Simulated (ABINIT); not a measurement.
# ZrC (P6_3/mmc) in ABINIT: single point with PBEsol

Aim: the single point of ZrC with PBEsol.

Everything below comes from runs of ABINIT 10.8.3 (patched build). Logs are shortened: lines on timing, memory, paths and dates and some standing lists are left out, and cuts for length are marked. The log counts tension as positive stress, the text compression.

## Step 1: The undisturbed crystal

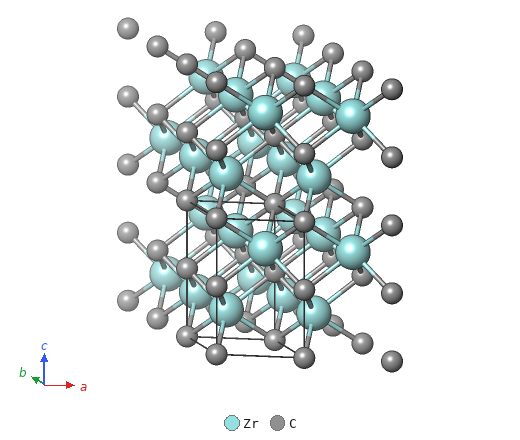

The structure, seen slightly off an axis (zirconium light teal, carbon grey).

The cell comes from a database or a generator and needn't be the stable form of this composition.

## Step 2: Single point, PBEsol (atoms moved at random, drawn with an rms of 0.05 Å)

run.abi

```
# Pseudopotentials
pp_dirpath "./"
pseudos "Zr.upf, C.upf"

# Structure
acell 3.3914762718 3.3914762718 5.290053 Angstrom
rprim
     1.0000000000     0.0000000000     0.0000000000
    -0.5000000000     0.8660254038     0.0000000000
     0.0000000000     0.0000000000     1.0000000000
ntypat 2
znucl 40 6
natom 4
typat 1 1 2 2
xcart
     3.1301911809     1.8658799380     7.4553472351
     0.0813329235     3.7824176769     2.5330268420
    -0.0409981255    -0.0475662707     5.0086823280
     0.0415492962    -0.0508298609    -0.0242821090
chkprim 0
chksymtnons 0
tolsym 1.0e-6

# Plane-wave basis
ecut 41.0

# k points
kptopt 1
ngkpt 9 9 5
nshiftk 1
shiftk 0.0 0.0 0.0

# Exchange and correlation
ixc -116133

# Bands and occupations
nband 20
occopt 3
tsmear 0.00183747

# SCF cycle
nstep 100
tolvrs 1.0e-10

# Output
iomode 3
prtwf 0
prteig 0
prtebands 0
enunit 2
prtden 1
prtvha 1
prtvclmb 1
prtpot 1
prtelf 1
```

Potentials or basis: PseudoDojo NC SR PBEsol v0.4.1 standard.

Command:

```
$ abinit run.abi > log 2>&1
```

run.abo:

```text
.Version 10.8.3 of ABINIT
 Symmetries : space group P1 (#  1); Bravais aP (primitive triclinic)
================================================================================
 Values of the parameters that define the memory need of the present run
     intxc =       0    ionmov =       0      iscf =       7    lmnmax =       6
     lnmax =       6     mgfft =      60  mpssoang =       3    mqgrid =    3001
     natom =       4  nloc_mem =       1    nspden =       1   nspinor =       1
    nsppol =       1      nsym =       1    n1xccc =    2501    ntypat =       2
    occopt =       3   xclevel =       2
       mpw =        4481          nfft =       96000          nkpt =         203
================================================================================
================================================================================

--------------------------------------------------------------------------------
------------- Echo of variables that govern the present computation ------------
--------------------------------------------------------------------------------
 -outvars: echo values of preprocessed input variables --------
            acell      6.4089613162E+00  6.4089613162E+00  9.9967513615E+00 Bohr
              amu      9.12240000E+01  1.20110000E+01
          chkprim           0
      chksymtnons           0
             ecut      4.10000000E+01 Hartree
           enunit           2
                       outvar_i_n : Printing only first  50 k-points.
              ixc     -116133
                       outvar_i_n : Printing only first  50 k-points.
         kptrlatt        9    0    0      0    9    0      0    0    5
          kptrlen      4.99837568E+01
            natom           4
            nband          20
            ngfft          40      40      60
             nkpt         203
            nstep         100
             nsym           1
           ntypat           2
                       prtocc : prtvol=0, do not print more k-points.
           occopt           3
        prtebands           0
           prteig           0
           prtelf           1
           prtpot           1
         prtvclmb           1
           prtvha           1
            prtwf           0
            rprim      1.0000000000E+00  0.0000000000E+00  0.0000000000E+00
                      -5.0000000000E-01  8.6602540380E-01  0.0000000000E+00
                       0.0000000000E+00  0.0000000000E+00  1.0000000000E+00
          spgroup           1
           tolsym      1.00000000E-06
           tolvrs      1.00000000E-10
           tsmear      1.83747000E-03 Hartree
            typat      1  1  2  2
                       outvars : Printing only first  50 k-points.
           xangst      1.6564258376E+00  9.8738114080E-01  3.9451998535E+00
                       4.3039529583E-02  2.0015692354E+00  1.3404200785E+00
                      -2.1695273690E-02 -2.5170986445E-02  2.6504805428E+00
                       2.1986940663E-02 -2.6898004003E-02 -1.2849538707E-02
            xcart      3.1301911809E+00  1.8658799380E+00  7.4553472351E+00
                       8.1332923500E-02  3.7824176769E+00  2.5330268420E+00
                      -4.0998125500E-02 -4.7566270700E-02  5.0086823280E+00
                       4.1549296200E-02 -5.0829860900E-02 -2.4282109000E-02
             xred      6.5649599955E-01  3.3617499976E-01  7.4577699949E-01
                       3.5342899975E-01  6.8147699952E-01  2.5338499983E-01
                      -1.0681999986E-02 -8.5699999852E-03  5.0103099966E-01
                       1.9039999970E-03 -9.1580000019E-03 -2.4289999943E-03
            znucl       40.00000    6.00000

================================================================================

 chkinp: Checking input parameters for consistency.

================================================================================
== DATASET  1 ==================================================================

--- !DatasetInfo
iteration_state: {dtset: 1, }
dimensions: {natom: 4, nkpt: 203, mband: 20, nsppol: 1, nspinor: 1, nspden: 1, mpw: 4481, }
cutoff_energies: {ecut:  41.0, pawecutdg:  -1.0, }
electrons: {nelect:   3.20000000E+01, charge:   0.00000000E+00, occopt:   3.00000000E+00, tsmear:   1.83747000E-03, }
meta: {optdriver: 0, ionmov: 0, optcell: 0, iscf: 7, paral_kgb: 0, }
...

 Real(R)+Recip(G) space primitive vectors, cartesian coordinates (Bohr,Bohr^-1):
 R(1)=  6.4089613  0.0000000  0.0000000  G(1)=  0.1560315  0.0900848  0.0000000
 R(2)= -3.2044807  5.5503233  0.0000000  G(2)=  0.0000000  0.1801697  0.0000000
 R(3)=  0.0000000  0.0000000  9.9967514  G(3)=  0.0000000  0.0000000  0.1000325
 Unit cell volume ucvol=  3.5560251E+02 bohr^3
 Angles (23,13,12)=  9.00000000E+01  9.00000000E+01  1.20000000E+02 degrees
[... 78 lines left out ...]
pressure_GPa:  -6.9559E+00
xred      :
- [  6.5650E-01,   3.3617E-01,   7.4578E-01, Zr]
- [  3.5343E-01,   6.8148E-01,   2.5338E-01, Zr]
- [ -1.0682E-02,  -8.5700E-03,   5.0103E-01,  C]
- [  1.9040E-03,  -9.1580E-03,  -2.4290E-03,  C]
cartesian_forces: # hartree/bohr
- [  9.77524171E-03,  -9.59817923E-03,   1.13800684E-02, ]
- [ -1.20194328E-02,  -1.80246687E-02,  -1.18845931E-02, ]
- [  4.71222788E-03,   1.44889565E-02,  -1.59969945E-03, ]
- [ -2.46803679E-03,   1.31338914E-02,   2.10422418E-03, ]
force_length_stats: {min:   1.35284171E-02, max:   2.47103015E-02, mean:   1.78420426E-02, }
...

 Integrated electronic density in atomic spheres:
 ------------------------------------------------
 Atom  Sphere_radius  Integrated_density
    1        2.00000          8.38966119
    2        2.00000          8.38687947
    3        2.00000          3.77041414
    4        2.00000          3.72942094
================================================================================

 ----iterations are completed or convergence reached----

 Mean square residual over all n,k,spin=   88.410E-08; max=  27.984E-05
 reduced coordinates (array xred) for    4 atoms
       0.656495999549      0.336174999757      0.745776999495
       0.353428999747      0.681476999520      0.253384999826
      -0.010681999986     -0.008569999985      0.501030999658
       0.001903999997     -0.009158000002     -0.002428999994
 rms dE/dt=  7.1014E-02; max dE/dt=  1.1881E-01; dE/dt below (all hartree)
    1      -0.062649146637      0.084597576220     -0.113763724284
    2       0.077032079221      0.061526704318      0.118807312297
    3      -0.030200486853     -0.065318144789      0.015991787464
    4       0.015817551668     -0.080806114519     -0.021035416097

 cartesian coordinates (angstrom) at end:
    1      1.65642583757809     0.98738114080085     3.94519985350714
    2      0.04303952958312     2.00156923537426     1.34042007848264
    3     -0.02169527368962    -0.02517098644501     2.65048054283207
    4      0.02198694066318    -0.02689800400340    -0.01284953870675

 cartesian forces (hartree/bohr) at end:
    1      0.00977524171166    -0.00959817922777     0.01138006838568
    2     -0.01201943280206    -0.01802466871320    -0.01188459311978
    3      0.00471222788105     0.01448895653103    -0.00159969944643
    4     -0.00246803679065     0.01313389140994     0.00210422418053
 frms,max,avg= 1.0588899E-02 1.8024669E-02   1.014E-10 -8.977E-10  1.016E-09 h/b

 cartesian forces (eV/Angstrom) at end:
    1      0.50266313923509    -0.49355822023521     0.58518664481062
    2     -0.61806408499371    -0.92686573143696    -0.61113034974858
    3      0.24231250022737     0.74505210090556    -0.08225985293180
    4     -0.12691155446875     0.67537185076661     0.10820355786975
 frms,max,avg= 5.4450308E-01 9.2686573E-01   5.216E-09 -4.616E-08  5.224E-08 e/A
 length scales=  6.408961316217  6.408961316217  9.996751361537 bohr
              =  3.391476271800  3.391476271800  5.290053000000 angstroms
 Fermi (or HOMO) energy (hartree) =   0.41777   Average Vxc (hartree)=  -0.45831
 Eigenvalues (hartree) for nkpt= 203  k points:
 kpt#   1, nband= 20, wtk=  0.00247, kpt=  0.0000  0.0000  0.0000 (reduced coord)
  -1.35597   -1.35154   -0.56919   -0.54400   -0.54249   -0.53959   -0.53928   -0.53619
  -0.01549    0.12078    0.20010    0.31163    0.31606    0.36816    0.38634    0.44705
   0.46255    0.46365    0.47319    0.48394
      occupation numbers for kpt#   1
   2.00000    2.00000    2.00000    2.00000    2.00000    2.00000    2.00000    2.00000
   2.00000    2.00000    2.00000    2.00000    2.00000    2.00000    2.00000    0.00000
   0.00000    0.00000    0.00000    0.00000
 prteigrs : prtvol=0 or 1, do not print more k-points.

 Fermi (or HOMO) energy (eV) =  11.36799   Average Vxc (eV)= -12.47125
 Eigenvalues (   eV  ) for nkpt= 203  k points:
 kpt#   1, nband= 20, wtk=  0.00247, kpt=  0.0000  0.0000  0.0000 (reduced coord)
 -36.89784  -36.77724  -15.48842  -14.80309  -14.76184  -14.68310  -14.67463  -14.59043
  -0.42151    3.28665    5.44500    8.47990    8.60053   10.01814   10.51271   12.16477
  12.58676   12.61656   12.87619   13.16855
 prteigrs : prtvol=0 or 1, do not print more k-points.

--- !EnergyTerms
iteration_state     : {dtset: 1, }
comment             : Components of total free energy in Hartree
kinetic             :  3.66009709608276E+01
hartree             :  1.28549529494157E+01
xc                  : -2.41496837806065E+01
Ewald energy        : -9.37557011992223E+01
psp_core            :  4.18203533453345E+00
local_psp           : -5.92533129039180E+01
non_local_psp       :  1.02089406409263E+01
internal            : -1.13311797998044E+02
'-kT*entropy'       : -2.04262761020303E-04
total_energy        : -1.13312002260805E+02
total_energy_eV     : -3.08337665982423E+03
band_energy         : -7.97235229728288E+00
...

 Cartesian components of stress tensor (hartree/bohr^3)
  sigma(1 1)=  2.63632095E-04  sigma(3 2)= -4.88652711E-06
  sigma(2 2)=  2.57750031E-04  sigma(3 1)= -1.62336140E-05
  sigma(3 3)=  1.87893009E-04  sigma(2 1)=  2.91706261E-06

-Cartesian components of stress tensor (GPa)         [Pressure= -6.9559E+00 GPa]
- sigma(1 1)=  7.75632403E+00  sigma(3 2)= -1.43766591E-01
- sigma(2 2)=  7.58326774E+00  sigma(3 1)= -4.77609412E-01
- sigma(3 3)=  5.52800318E+00  sigma(2 1)=  8.58229451E-02

== END DATASET(S) ==============================================================
================================================================================

 -outvars: echo values of variables after computation  --------
            acell      6.4089613162E+00  6.4089613162E+00  9.9967513615E+00 Bohr
           etotal     -1.1331200226E+02
            fcart      9.7752417117E-03 -9.5981792278E-03  1.1380068386E-02
                      -1.2019432802E-02 -1.8024668713E-02 -1.1884593120E-02
                       4.7122278810E-03  1.4488956531E-02 -1.5996994464E-03
                      -2.4680367906E-03  1.3133891410E-02  2.1042241805E-03
            rprim      1.0000000000E+00  0.0000000000E+00  0.0000000000E+00
                      -5.0000000000E-01  8.6602540380E-01  0.0000000000E+00
                       0.0000000000E+00  0.0000000000E+00  1.0000000000E+00
           strten      2.6363209544E-04  2.5775003141E-04  1.8789300918E-04
                      -4.8865271059E-06 -1.6233613951E-05  2.9170626129E-06
           xangst      1.6564258376E+00  9.8738114080E-01  3.9451998535E+00
                       4.3039529583E-02  2.0015692354E+00  1.3404200785E+00
                      -2.1695273690E-02 -2.5170986445E-02  2.6504805428E+00
                       2.1986940663E-02 -2.6898004003E-02 -1.2849538707E-02
             xred      6.5649599955E-01  3.3617499976E-01  7.4577699949E-01
                       3.5342899975E-01  6.8147699952E-01  2.5338499983E-01
                      -1.0681999986E-02 -8.5699999852E-03  5.0103099966E-01
                       1.9039999970E-03 -9.1580000019E-03 -2.4289999943E-03
 Calculation completed.
```

Wall time 10 min (1 thread of Arm Neoverse V2, shared host); peak memory 0.36 GiB.

Results:

| Item | Value |
| --- | --- |
| Free energy | -3083.3767 eV |
| Pressure | -7.0 GPa |
| Largest force | 1.271 eV/Å |
| Band gap on the k mesh | none (metal or under the smearing width) |
| Valence electrons inside the program's atomic spheres | Zr 8.39; C 3.77, 3.73 |

Forces on the atoms (eV/Å):
```
Zr   0.503 -0.494  0.585
Zr  -0.618 -0.927 -0.611
C    0.242  0.745 -0.082
C   -0.127  0.675  0.108
```

Stress tensor (GPa, compression positive):
```
-7.76 -0.09  0.48
-0.09 -7.58  0.14
 0.48  0.14 -5.53
```

Levels at points of the mesh, in eV from the Fermi level:
| k point | band 12 | band 13 | band 14 | band 15 | band 16 | band 17 | band 18 | band 19 | band 20 |
| --- | --- | --- | --- | --- | --- | --- | --- | --- | --- |
| (0.00, 0.00, 0.00) | -2.89 | -2.77 | -1.35 | -0.86 | 0.80 | 1.22 | 1.25 | 1.51 | 1.80 |

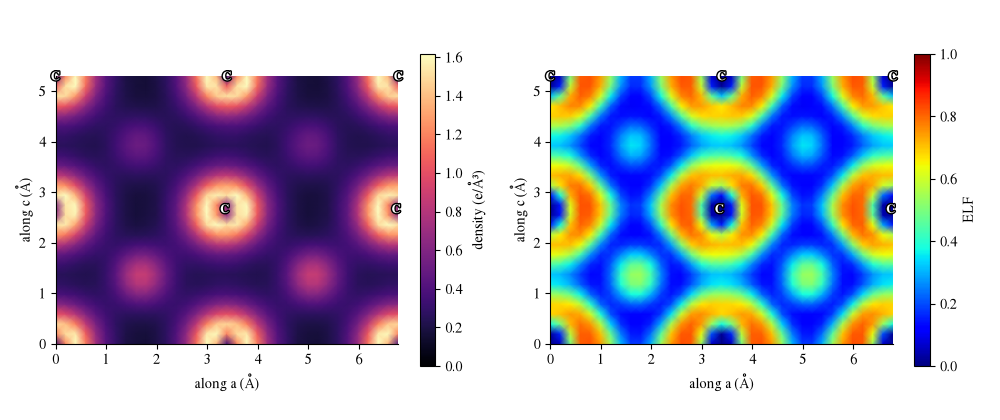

Density (left) and ELF (right) in the ac plane at y = 0.991 (fractional), which holds C. Only atoms in the plane are labelled. Both are smooth pseudo-fields of the valence electrons: close to the nuclei they are not physical.

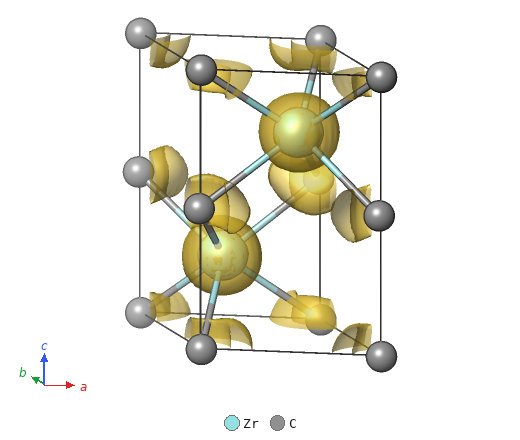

Surface of ELF = 0.78, just under the lower of the main maxima, in one cell; it is cut at the cell's faces.

The highest ELF values outside the cores: 0.84 beside C, off the lines to its neighbours, 0.7 Å from C.
